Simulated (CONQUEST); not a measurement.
# Molecular dynamics of NaCl (part 2 of 4)

The same run, continued: NaCl (Immm, 4 atoms in the cell); Kohn-Sham DFT of a periodic cell, PBE with D2, PseudoDojo NC PBE, spin-polarised (CONQUEST 1.3); 4×4×3 k-mesh, methfessel-paxton of 0.05 eV, collinear spins. The structure derives from a Materials Project entry. It belongs to a series of runs on one base structure; here: edges of the box strained at random at fixed volume.

Geometry of the input (Å; fractional positions):
```
3.9968  0.0000  0.0000
0.0000  3.9758  0.0000
0.0000  0.0000  5.4908
Cl 0.0000  0.0000  0.5000
Cl 0.5000  0.5000  0.0000
Na 0.0000  0.0000  0.0000
Na 0.5000  0.5000  0.5000
```

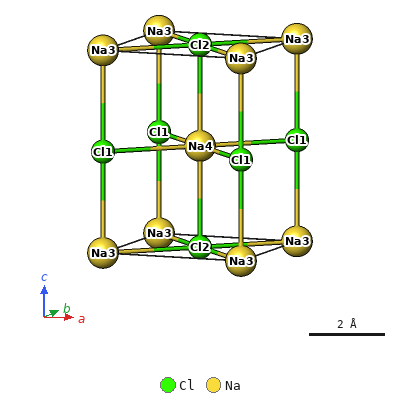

**Figure 1.** The structure as given in the input (ball-and-stick view of the cell of the calculation, seen slightly off an axis; atoms are numbered from 1 in the order of the input).

Output, continued:
```
    md_run: iteration     5
    integrate_pt: first call
    update_pos_and_box: starting

    Screened ion int: energy:     -99.346417813632 Ha

      PulayMixSC: Starting Pulay mixing, A_up =  0.300 A_dn =  0.300
      PulayMixSC: Spin populations are to be relaxed.
          Harris-Foulkes Energy            :      -124.438422219829192 Ha
          Free Energy (E-TS)               :      -124.438417155304975 Ha
      PulayMixSC: Pulay iteration     1 residual:              0.10446E-04
          Harris-Foulkes Energy            :      -124.438421947273824 Ha
          Free Energy (E-TS)               :      -124.438416882549390 Ha
      PulayMixSC: Pulay iteration     2 residual:              0.71266E-05
      PulayMixSC: Reached SCF tolerance of  0.71266E-05 after      2 iterations
      | Number of electrons (u/d)=        16.000001       16.000000
      | GS Energy with kT -> 0   =      -124.438418148730506 Ha
      | Free Energy as E-TS      =      -124.438416882549390 Ha
      |* Harris-Foulkes energy   =      -124.438421947273824 Ha
      |* DFT total energy        =      -124.438421721401781 Ha

      force: Maximum force :        0.00858858(Ha/A ) on atom         4 in x direction
      force: Force Residual:        0.00969261 Ha/A
      force: Total stress:          0.27438251     0.14693732    -1.89515870 GPa
      force: Average pressure:      0.49127962 GPa

      get_E_and_F: Change in energy during last step of electronic optimisation:  0.27256E-06
    integrate_pt: second call

    MD step:      5 KE:         0.00361243 Ha IntEnergy:        -124.43842195 Ha TotalEnergy:        -124.43480952 Ha
    Ionic temperature       :    190.12205618 K
    Maximum force:               0.00858858 Ha/A
    Force Residual:              0.00969261 Ha/A
    Energy change:               0.00026775 Ha
    Conserved quantity H'   :   -124.42674154 Ha
    Components of conserved quantity
    Kinetic energy          :      0.00361243 Ha
    Potential energy        :   -124.43842195 Ha
    Nose-Hoover energy      :      0.00761059 Ha

      Simulation cell dimensions:     3.9968 A  x     3.9758 A  x     5.4908 A

      Atomic coordinates (A )
         Atom         X         Y         Z  Species
            1    7.5285    0.0389    5.2261        1
            2    3.7990    3.7554    0.0017        2
            3    7.4839    0.0363   10.2951        3
            4    3.8476    3.6598    5.2034        3
    get_T_and_KE: KE:     0.003610 Ha
    get_T_and_KE: T:    190.007389 K
    get_P_and_stress:  P:     0.611544 GPa
    get_P_and_stress: PV:     0.000000 Ha
    write_md_data: starting

    md_run: iteration     6
    integrate_pt: first call
    update_pos_and_box: starting

    Screened ion int: energy:     -99.344950383492 Ha

      PulayMixSC: Starting Pulay mixing, A_up =  0.300 A_dn =  0.300
      PulayMixSC: Spin populations are to be relaxed.
          Harris-Foulkes Energy            :      -124.438075719209721 Ha
          Free Energy (E-TS)               :      -124.438070644870677 Ha
      PulayMixSC: Pulay iteration     1 residual:              0.10166E-04
          Harris-Foulkes Energy            :      -124.438075393185613 Ha
          Free Energy (E-TS)               :      -124.438070318623701 Ha
      PulayMixSC: Pulay iteration     2 residual:              0.69274E-05
      PulayMixSC: Reached SCF tolerance of  0.69274E-05 after      2 iterations
      | Number of electrons (u/d)=        16.000000       16.000000
      | GS Energy with kT -> 0   =      -124.438071587264190 Ha
      | Free Energy as E-TS      =      -124.438070318623701 Ha
      |* Harris-Foulkes energy   =      -124.438075393185613 Ha
      |* DFT total energy        =      -124.438075180580668 Ha

      force: Maximum force :        0.01172476(Ha/A ) on atom         3 in z direction
      force: Force Residual:        0.01103357 Ha/A
      force: Total stress:          0.27346061     0.12649299    -1.90615944 GPa
      force: Average pressure:      0.50206861 GPa

      get_E_and_F: Change in energy during last step of electronic optimisation:  0.32602E-06
    integrate_pt: second call

    MD step:      6 KE:         0.00334568 Ha IntEnergy:        -124.43807539 Ha TotalEnergy:        -124.43472971 Ha
    Ionic temperature       :    176.08311310 K
    Maximum force:               0.01172476 Ha/A
    Force Residual:              0.01103357 Ha/A
    Energy change:               0.00034655 Ha
    Conserved quantity H'   :   -124.42711912 Ha
    Components of conserved quantity
    Kinetic energy          :      0.00334568 Ha
    Potential energy        :   -124.43807539 Ha
    Nose-Hoover energy      :      0.00821120 Ha

      Simulation cell dimensions:     3.9968 A  x     3.9758 A  x     5.4908 A

      Atomic coordinates (A )
         Atom         X         Y         Z  Species
            1    7.5247    0.0457    5.2330        1
            2    3.8028    3.7557    0.0028        2
            3    7.4709    0.0430   10.2793        3
            4    3.8605    3.6420    5.2071        3
    get_T_and_KE: KE:     0.003474 Ha
    get_T_and_KE: T:    182.821182 K
    get_P_and_stress:  P:     0.617785 GPa
    get_P_and_stress: PV:     0.000000 Ha
    write_md_data: starting

    md_run: iteration     7
    integrate_pt: first call
    update_pos_and_box: starting

    Screened ion int: energy:     -99.343245935667 Ha

      PulayMixSC: Starting Pulay mixing, A_up =  0.300 A_dn =  0.300
      PulayMixSC: Spin populations are to be relaxed.
          Harris-Foulkes Energy            :      -124.437714121755761 Ha
          Free Energy (E-TS)               :      -124.437709036777335 Ha
      PulayMixSC: Pulay iteration     1 residual:              0.10180E-04
          Harris-Foulkes Energy            :      -124.437713888716800 Ha
          Free Energy (E-TS)               :      -124.437708802896438 Ha
      PulayMixSC: Pulay iteration     2 residual:              0.69272E-05
      PulayMixSC: Reached SCF tolerance of  0.69272E-05 after      2 iterations
      | Number of electrons (u/d)=        16.000001       16.000001
      | GS Energy with kT -> 0   =      -124.437710074351529 Ha
      | Free Energy as E-TS      =      -124.437708802896438 Ha
      |* Harris-Foulkes energy   =      -124.437713888716800 Ha
      |* DFT total energy        =      -124.437713676451878 Ha

      force: Maximum force :        0.01417607(Ha/A ) on atom         3 in z direction
      force: Force Residual:        0.01207490 Ha/A
      force: Total stress:          0.23932108     0.07843344    -1.94155935 GPa
      force: Average pressure:      0.54126828 GPa

      get_E_and_F: Change in energy during last step of electronic optimisation:  0.23304E-06
    integrate_pt: second call

    MD step:      7 KE:         0.00330566 Ha IntEnergy:        -124.43771389 Ha TotalEnergy:        -124.43440823 Ha
    Ionic temperature       :    173.97682891 K
    Maximum force:               0.01417607 Ha/A
    Force Residual:              0.01207490 Ha/A
    Energy change:               0.00036150 Ha
    Conserved quantity H'   :   -124.42619703 Ha
    Components of conserved quantity
    Kinetic energy          :      0.00330566 Ha
    Potential energy        :   -124.43771389 Ha
    Nose-Hoover energy      :      0.00778843 Ha

      Simulation cell dimensions:     3.9968 A  x     3.9758 A  x     5.4908 A

      Atomic coordinates (A )
         Atom         X         Y         Z  Species
            1    7.5210    0.0525    5.2398        1
            2    3.8065    3.7563    0.0039        2
            3    7.4580    0.0493   10.2637        3
            4    3.8733    3.6240    5.2107        3
    get_T_and_KE: KE:     0.003539 Ha
    get_T_and_KE: T:    186.272757 K
    get_P_and_stress:  P:     0.659169 GPa
    get_P_and_stress: PV:     0.000000 Ha
    write_md_data: starting

    md_run: iteration     8
    integrate_pt: first call
    update_pos_and_box: starting

    Screened ion int: energy:     -99.341256089288 Ha

      PulayMixSC: Starting Pulay mixing, A_up =  0.300 A_dn =  0.300
      PulayMixSC: Spin populations are to be relaxed.
          Harris-Foulkes Energy            :      -124.437292091161879 Ha
          Free Energy (E-TS)               :      -124.437286995278839 Ha
      PulayMixSC: Pulay iteration     1 residual:              0.10457E-04
          Harris-Foulkes Energy            :      -124.437291897720158 Ha
          Free Energy (E-TS)               :      -124.437286800403214 Ha
      PulayMixSC: Pulay iteration     2 residual:              0.71025E-05
      PulayMixSC: Reached SCF tolerance of  0.71025E-05 after      2 iterations
      | Number of electrons (u/d)=        16.000001       16.000001
      | GS Energy with kT -> 0   =      -124.437288074732450 Ha
      | Free Energy as E-TS      =      -124.437286800403214 Ha
      |* Harris-Foulkes energy   =      -124.437291897720158 Ha
      |* DFT total energy        =      -124.437291674341637 Ha

      force: Maximum force :        0.01660861(Ha/A ) on atom         3 in z direction
      force: Force Residual:        0.01461455 Ha/A
      force: Total stress:          0.16802897     0.00994224    -1.99075489 GPa
      force: Average pressure:      0.60426123 GPa

      get_E_and_F: Change in energy during last step of electronic optimisation:  0.19344E-06
    integrate_pt: second call

    MD step:      8 KE:         0.00341745 Ha IntEnergy:        -124.43729190 Ha TotalEnergy:        -124.43387445 Ha
    Ionic temperature       :    179.86016935 K
    Maximum force:               0.01660861 Ha/A
    Force Residual:              0.01461455 Ha/A
    Energy change:               0.00042199 Ha
    Conserved quantity H'   :   -124.42608602 Ha
    Components of conserved quantity
    Kinetic energy          :      0.00341745 Ha
    Potential energy        :   -124.43729190 Ha
    Nose-Hoover energy      :      0.00710920 Ha

      Simulation cell dimensions:     3.9968 A  x     3.9758 A  x     5.4908 A

      Atomic coordinates (A )
         Atom         X         Y         Z  Species
            1    7.5173    0.0597    5.2466        1
            2    3.8103    3.7571    0.0051        2
            3    7.4448    0.0553   10.2480        3
            4    3.8864    3.6052    5.2145        3
    get_T_and_KE: KE:     0.003754 Ha
    get_T_and_KE: T:    197.555388 K
    get_P_and_stress:  P:     0.729304 GPa
    get_P_and_stress: PV:     0.000000 Ha
    write_md_data: starting

    md_run: iteration     9
    integrate_pt: first call
    update_pos_and_box: starting

    Screened ion int: energy:     -99.338931651760 Ha

      PulayMixSC: Starting Pulay mixing, A_up =  0.300 A_dn =  0.300
      PulayMixSC: Spin populations are to be relaxed.
          Harris-Foulkes Energy            :      -124.436722497514225 Ha
          Free Energy (E-TS)               :      -124.436717389846976 Ha
      PulayMixSC: Pulay iteration     1 residual:              0.10886E-04
          Harris-Foulkes Energy            :      -124.436722110023922 Ha
          Free Energy (E-TS)               :      -124.436717000929107 Ha
      PulayMixSC: Pulay iteration     2 residual:              0.73801E-05
      PulayMixSC: Reached SCF tolerance of  0.73801E-05 after      2 iterations
      | Number of electrons (u/d)=        16.000001       16.000001
      | GS Energy with kT -> 0   =      -124.436718278202804 Ha
      | Free Energy as E-TS      =      -124.436717000929107 Ha
      |* Harris-Foulkes energy   =      -124.436722110023922 Ha
      |* DFT total energy        =      -124.436721867976601 Ha

      force: Maximum force :        0.02470994(Ha/A ) on atom         4 in x direction
      force: Force Residual:        0.01999776 Ha/A
      force: Total stress:          0.07743437    -0.05457734    -2.05140123 GPa
      force: Average pressure:      0.67618140 GPa

      get_E_and_F: Change in energy during last step of electronic optimisation:  0.38749E-06
    integrate_pt: second call

    MD step:      9 KE:         0.00360661 Ha IntEnergy:        -124.43672211 Ha TotalEnergy:        -124.43311550 Ha
    Ionic temperature       :    189.81559367 K
    Maximum force:               0.02470994 Ha/A
    Force Residual:              0.01999776 Ha/A
    Energy change:               0.00056979 Ha
    Conserved quantity H'   :   -124.42600630 Ha
    Components of conserved quantity
    Kinetic energy          :      0.00360661 Ha
    Potential energy        :   -124.43672211 Ha
    Nose-Hoover energy      :      0.00619225 Ha

      Simulation cell dimensions:     3.9968 A  x     3.9758 A  x     5.4908 A

      Atomic coordinates (A )
         Atom         X         Y         Z  Species
            1    7.5137    0.0673    5.2534        1
            2    3.8142    3.7584    0.0062        2
            3    7.4308    0.0613   10.2321        3
            4    3.8998    3.5855    5.2185        3
    get_T_and_KE: KE:     0.004042 Ha
    get_T_and_KE: T:    212.748920 K
    get_P_and_stress:  P:     0.810840 GPa
    get_P_and_stress: PV:     0.000000 Ha
    write_md_data: starting

    md_run: iteration    10
    integrate_pt: first call
    update_pos_and_box: starting

    Screened ion int: energy:     -99.336220516033 Ha

      PulayMixSC: Starting Pulay mixing, A_up =  0.300 A_dn =  0.300
      PulayMixSC: Spin populations are to be relaxed.
          Harris-Foulkes Energy            :      -124.436031672058704 Ha
          Free Energy (E-TS)               :      -124.436026548757383 Ha
      PulayMixSC: Pulay iteration     1 residual:              0.11430E-04
          Harris-Foulkes Energy            :      -124.436031309067232 Ha
          Free Energy (E-TS)               :      -124.436026183260225 Ha
      PulayMixSC: Pulay iteration     2 residual:              0.77371E-05
      PulayMixSC: Reached SCF tolerance of  0.77371E-05 after      2 iterations
      | Number of electrons (u/d)=        16.000001       16.000001
      | GS Energy with kT -> 0   =      -124.436027464711970 Ha
      | Free Energy as E-TS      =      -124.436026183260225 Ha
      |* Harris-Foulkes energy   =      -124.436031309067232 Ha
      |* DFT total energy        =      -124.436031041888853 Ha

      force: Maximum force :        0.03338399(Ha/A ) on atom         4 in x direction
      force: Force Residual:        0.02462045 Ha/A
      force: Total stress:         -0.00768574    -0.09687041    -2.10412823 GPa
      force: Average pressure:      0.73622813 GPa

      get_E_and_F: Change in energy during last step of electronic optimisation:  0.36299E-06
    integrate_pt: second call

    MD step:     10 KE:         0.00392030 Ha IntEnergy:        -124.43603131 Ha TotalEnergy:        -124.43211101 Ha
    Ionic temperature       :    206.32535213 K
    Maximum force:               0.03338399 Ha/A
    Force Residual:              0.02462045 Ha/A
    Energy change:               0.00069080 Ha
    Conserved quantity H'   :   -124.42591875 Ha
    Components of conserved quantity
    Kinetic energy          :      0.00392030 Ha
    Potential energy        :   -124.43603131 Ha
    Nose-Hoover energy      :      0.00494813 Ha

      Simulation cell dimensions:     3.9968 A  x     3.9758 A  x     5.4908 A

      Atomic coordinates (A )
         Atom         X         Y         Z  Species
            1    7.5101    0.0753    5.2602        1
            2    3.8184    3.7599    0.0073        2
            3    7.4161    0.0677   10.2156        3
            4    3.9129    3.5645    5.2236        3
    get_T_and_KE: KE:     0.004515 Ha
    get_T_and_KE: T:    237.626000 K
    get_P_and_stress:  P:     0.886633 GPa
    get_P_and_stress: PV:     0.000000 Ha
    write_md_data: starting

    md_run: iteration    11
    integrate_pt: first call
    update_pos_and_box: starting

    Screened ion int: energy:     -99.332949820388 Ha

      PulayMixSC: Starting Pulay mixing, A_up =  0.300 A_dn =  0.300
      PulayMixSC: Spin populations are to be relaxed.
          Harris-Foulkes Energy            :      -124.435409295296864 Ha
          Free Energy (E-TS)               :      -124.435404152142098 Ha
      PulayMixSC: Pulay iteration     1 residual:              0.12512E-04
          Harris-Foulkes Energy            :      -124.435408836026483 Ha
          Free Energy (E-TS)               :      -124.435403688930620 Ha
      PulayMixSC: Pulay iteration     2 residual:              0.84559E-05
      PulayMixSC: Reached SCF tolerance of  0.84559E-05 after      2 iterations
      | Number of electrons (u/d)=        16.000001       16.000001
      | GS Energy with kT -> 0   =      -124.435404975704586 Ha
      | Free Energy as E-TS      =      -124.435403688930620 Ha
      |* Harris-Foulkes energy   =      -124.435408836026483 Ha
      |* DFT total energy        =      -124.435408514185838 Ha

      force: Maximum force :        0.02570835(Ha/A ) on atom         4 in x direction
      force: Force Residual:        0.02203820 Ha/A
      force: Total stress:         -0.09767982    -0.14176800    -2.15276698 GPa
      force: Average pressure:      0.79740493 GPa

      get_E_and_F: Change in energy during last step of electronic optimisation:  0.45927E-06
    integrate_pt: second call

    MD step:     11 KE:         0.00473257 Ha IntEnergy:        -124.43540884 Ha TotalEnergy:        -124.43067626 Ha
    Ionic temperature       :    249.07501344 K
    Maximum force:               0.02570835 Ha/A
    Force Residual:              0.02203820 Ha/A
    Energy change:               0.00062247 Ha
    Conserved quantity H'   :   -124.42572813 Ha
    Components of conserved quantity
    Kinetic energy          :      0.00473257 Ha
    Potential energy        :   -124.43540884 Ha
    Nose-Hoover energy      :      0.00324345 Ha

      Simulation cell dimensions:     3.9968 A  x     3.9758 A  x     5.4908 A

      Atomic coordinates (A )
         Atom         X         Y         Z  Species
            1    7.5067    0.0840    5.2671        1
            2    3.8232    3.7618    0.0082        2
            3    7.4004    0.0752   10.1978        3
            4    3.9254    3.5411    5.2307        3
    get_T_and_KE: KE:     0.005821 Ha
    get_T_and_KE: T:    306.364974 K
    get_P_and_stress:  P:     0.991318 GPa
    get_P_and_stress: PV:     0.000000 Ha
    write_md_data: starting

    md_run: iteration    12
    integrate_pt: first call
    update_pos_and_box: starting

    Screened ion int: energy:     -99.328606350321 Ha
```

Run time: the PBE+D2 dynamics run behind this needed 5.7 min of wall time on one thread of Intel Xeon Platinum 8259CL (Skylake/Cascade Lake). Launch command: `Conquest`. The host was shared with other jobs, which can slow a run.
